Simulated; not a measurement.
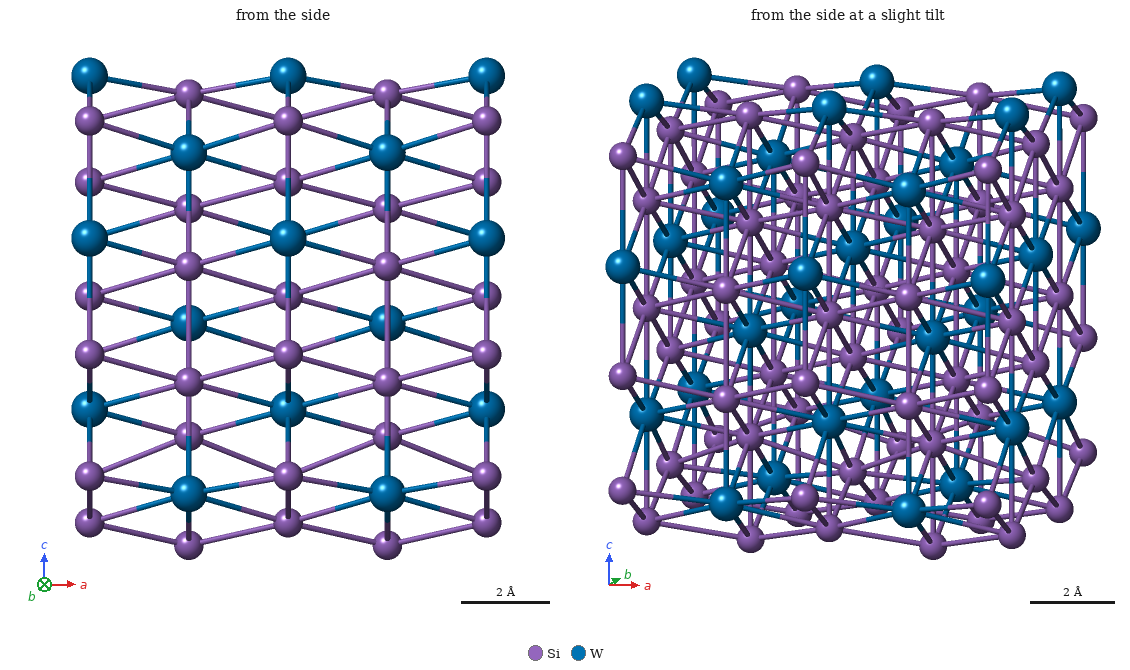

A ball-and-stick picture of a periodic slab, seen from the side and from the side at a slight tilt. The surface normal points up in side views; the vacuum is left out. 2×2 cells are drawn in the plane, with atoms at the edges repeated.

The cell holds 12 Si, 6 W. The slab was cut from bulk Si2W (I4/mmm).

**How far apart are the outermost atoms along the normal?**

About 11 Å from the lowest to the highest atom.

**Along which plane was the crystal cut?**

(1 1 2).

Method used: DFT r2SCAN, scalar-relativistic, plane waves, PAW. It ran with a basis cut at 500 eV, k-mesh 8×8×1, Gaussian smearing of 0.1 eV, no spin polarisation.

**Estimate the work function for the two faces.**

3.63 eV at the top and 4.53 eV at the bottom.

Origin of the cell: a structure based on an entry of the Crystallography Open Database, from which, or from its relaxed cell, a slab was cut. The atoms were relaxed in a fixed cell with the program, DFT r2SCAN, scalar-relativistic, plane waves, PAW.

Time and hardware: the r2SCAN relaxation behind this (18 atoms in its input) took 9 min of wall time on 4 threads of Intel Xeon Platinum 8259CL (Skylake/Cascade Lake), with a peak memory of 3.2 GiB. The host was shared, so the time is rough. The program was a development build.
